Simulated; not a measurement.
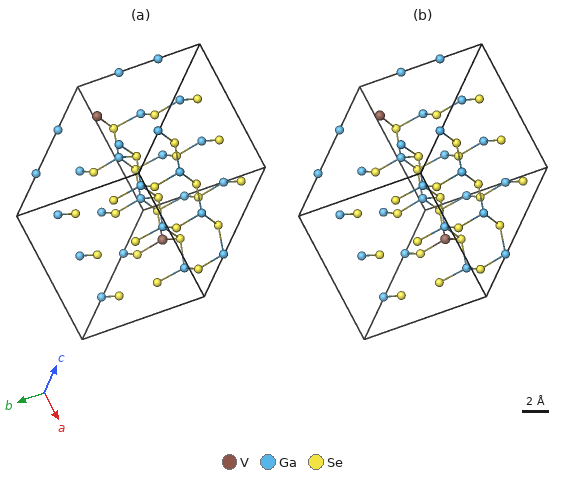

The structure of a defect cell of composition VGa17Se27 before (left) and after (right) a relaxation, at one scale.

A ball-and-stick model of the cell of the calculation, seen from a free direction.

Case: V on a Ga site (d), charge +0, atoms relaxed at the host's cell.

Computed with DFT PBEsol, scalar-relativistic, plane waves, PAW. Set-up: plane-wave cutoff 420 eV; k-point mesh 2 × 2 × 2; occupations gaussian; smearing width 0.01 eV; collinear spin; atoms relaxed in a fixed cell; force threshold 0.025 eV/Å; at most 45 steps.

Describe what moved and what it gained.

Answer. The atom that moves furthest is a Se atom (0.13 Å along [1 0 2]). Largest moves by element: Se 0.13 Å, V 0.09 Å, Ga 0.05 Å. The cell stays as it was. Among the contacts that change: Se–V 2.463 → 2.424 Å, Se–V 2.344 → 2.306 Å, Se–V 2.443 → 2.408 Å, Ga–Se 2.344 → 2.375 Å. Bond angles that change, for instance: Se–V–Se 101.9° → 106.1°, V–Se–Ga 107.3° → 111.4°, Se–V–Se 112.0° → 108.1°. After 4 geometry steps the energy has fallen by 61.6 meV per cell of the calculation. The largest force component goes from 0.41 to 0.015 eV/Å. The run took 21 min on 4 threads of Arm Neoverse V2, on a shared host, peak memory 7.5 GiB.
